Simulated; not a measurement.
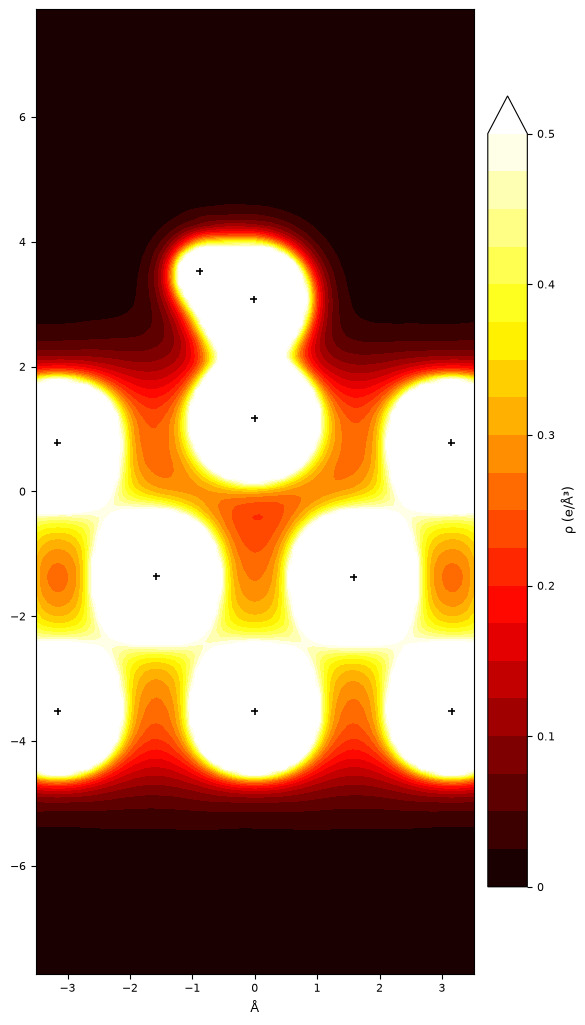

The valence charge density (pseudo) on a plane through atoms (crosses mark nuclei in the plane).

The calculation used DFT PBE+D3(BJ), scalar-relativistic, plane waves, PAW.

Candidates:
A. GeSe, a = 5.59 Å, b = 5.59 Å, c = 5.59 Å, α = 90.00°, β = 90.00°, γ = 90.00°. Space group Fm-3m; a cell that goes back to a database of computed crystals (as listed there, or changed since), not necessarily the ambient phase.
B. HW12O (slab), a = 5.47 Å, b = 5.47 Å, c = 23.35 Å, α = 90.00°, β = 90.00°, γ = 109.47°. The program warned that a starting moment wasn't kept; spin-polarised, but the moments vanished.
C. Si, a = 5.42 Å, b = 5.42 Å, c = 5.42 Å, α = 90.00°, β = 90.00°, γ = 90.00°. Space group Fd-3m.

Q: Which system is this?

A: Candidate B: HW12O on the (11̄0) plane of the calculation cell, a cut from vacuum to vacuum, which holds W, O and H. O–H (0.97 Å): ρ at the midpoint is about 3.7 e/Å³. W–O (1.91 Å): ρ is about 1.1 e/Å³ halfway.

Timing: 3 timed runs behind this (inputs of 2 to 14 atoms) took 5 s to 4.2 min of wall time each, on 1 to 8 threads of various AMD EPYC, Arm Neoverse and Intel Xeon processors. The hosts were shared, and the program was a development build.
